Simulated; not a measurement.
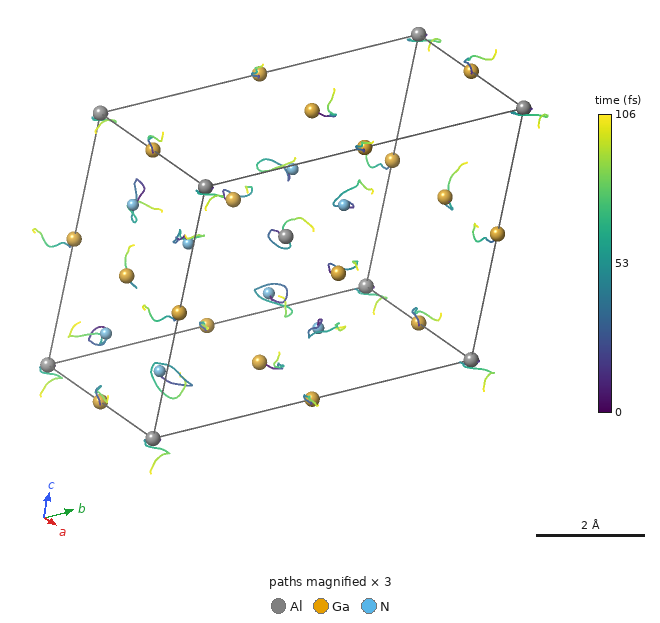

Molecular dynamics of a 16-atom cell of AlGa₃N₄ (set up in P-43m), 106 fs long. Lines trace each atom's path, coloured by time; spheres stand at the starting positions. The excursions are magnified 3 times. Seen slightly off an axis in the reduced simulation cell.

The calculation used DFT PBE, scalar-relativistic, plane waves, PAW. Set-up: plane-wave cutoff 420 eV; k-point mesh 2 × 2 × 2; Fermi-Dirac smearing 0.0689 eV; volume 1.02 times that of the reference cell; Langevin thermostat and barostat (NPT); set temperature 800 K; time step 2 fs; friction 0.05 per fs; target pressure 0 GPa.

Describe the motion.

Root-mean-square distances from the starting positions over the second half, with the common drift of all atoms taken out: Ga 0.18 Å, N 0.16 Å, Al 0.10 Å. The run lasts only 106 fs, too short to tell vibration from diffusion. Over the second half the temperature averages 710 K (spread ±120 K). The potential energy in the second half lies on average 113 meV per atom above the first frame. The mean pressure there is 0.2 GPa. The volume ends +4.7 % from the start.

The PBE dynamics run behind this (16 atoms in its input) took 83 s on 4 threads (processor not recorded). Launch command: `dft run input.yaml --threads 4 --pin off --max-ram 5120MiB --backend cpu --events-out ev --progress --plain --runs-dir out`. The program was a development build.
